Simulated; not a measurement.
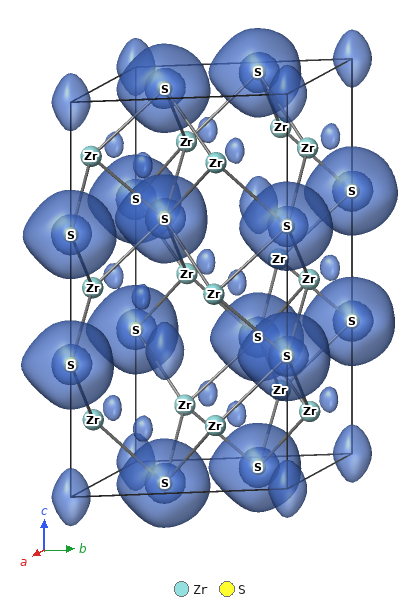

*Zr₃S₂. Isosurface of the ELF at 0.65 (blue), seen slightly off an axis. Only the valence region is drawn (cores and ρ < 0.01 e/Å³ removed). Sticks mark near contacts.*

Space group R32; a cell that goes back to a database of computed crystals (as listed there, or changed since), not necessarily the ambient phase.

Method: Kohn-Sham DFT of a periodic cell, LDA, built-in PAW.

Question: Identify the bonds, lone pairs and shells in this picture.

Answer: The ELF exceeds this value in six regions wrapped around S (the valence shell of each) and twelve pockets between the atoms, centred on no nucleus (multi-centre or interstitial), counted in one cell of 15 atoms. Any copies at cell faces, edges or corners count once.

Values along some short contacts:
Zr–S (2.55 Å): the ELF peaks at about 0.85 in the valence shell of S, 0.8 Å from its nucleus, and is about 0.25 at the midpoint; no shared electron pair shows on this line.

Cost: the LDA cell relaxation behind this (5 atoms in its input) took 11 s of wall time on 2 threads of Intel Xeon 6975P-C (Granite Rapids), with a peak memory of 0.44 GiB. The host was shared, and the program was a development build.
